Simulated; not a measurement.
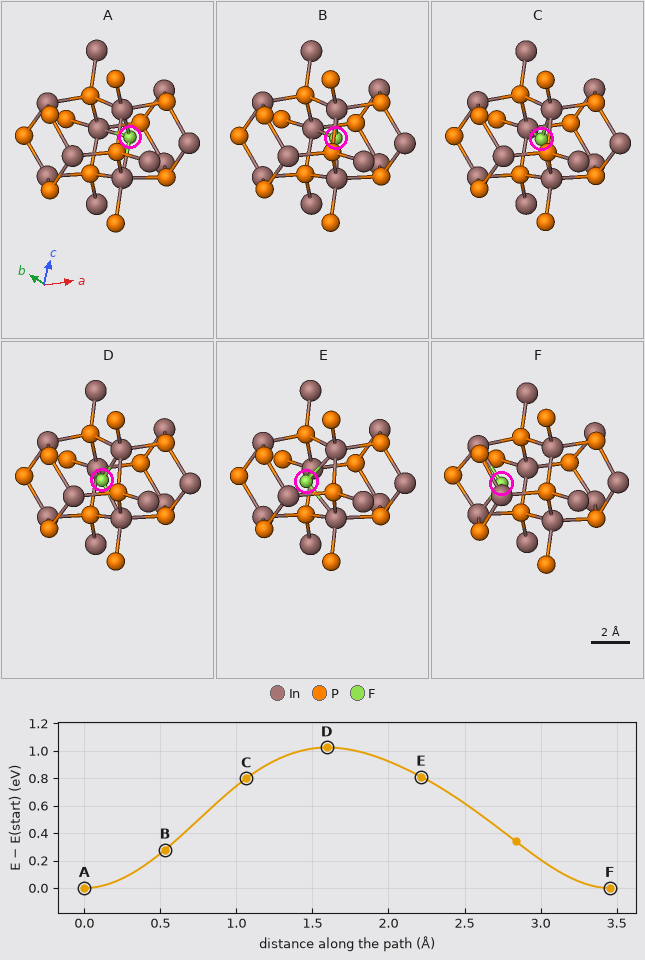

NEB run on a defect cell of composition In6P6F (cell charge −1) (13 atoms in the cell). Images are numbered from 0 (start) to 6 (end). Frames A to F are images 0, 1, 2, 3, 4, 6. Style: ball-and-stick. Shown: the atoms within 5.3 Å of the middle of the path, slightly off an axis. The moving atom is ringed, with any periodic copies. Bonds to atoms that aren't drawn are left out.

The calculation used DFT PBEsol, scalar-relativistic, plane waves, PAW. Settings: plane-wave cutoff 420 eV; k-point mesh 2 × 2 × 2; Gaussian smearing 0.02 eV; 5 movable images; climbing image.

### Read off the barrier and say what moves.

The two ends have the same energy, and the highest point, image 3, lies 1.02 eV above the start. The F atom travels furthest, 3.41 Å from end to end, along −a, on a straight line. At the highest image its nearest neighbour (In) is 2.32 Å away, against 2.39 Å at the start, and the surrounding atoms stand up to 0.15 Å off the mean of their end positions. The band converged in 5 iterations. The largest component of the band force went from 1.2 to 0.016 eV/Å. The climbing image converged on the top of the path. Its curvatures weren't checked.

Limits of the set-up: the periodic images lie only 6.8 Å apart, so the values are limited by the cell's size; the cell is charged, on a uniform background, and energies carry no finite-size correction.

Timing: the PBEsol path search behind this (13 atoms in its input) took 79 s of wall time on 4 threads of Intel Xeon at 2.8 GHz (Skylake/Cascade Lake), with a peak memory of 1.4 GiB. Launch command: `dft run input.yaml --threads 4 --pin off --max-ram 8192MiB --backend cpu --events-out ev --progress --plain --runs-dir out`. The host was shared, so the time is rough. The program was a development build.
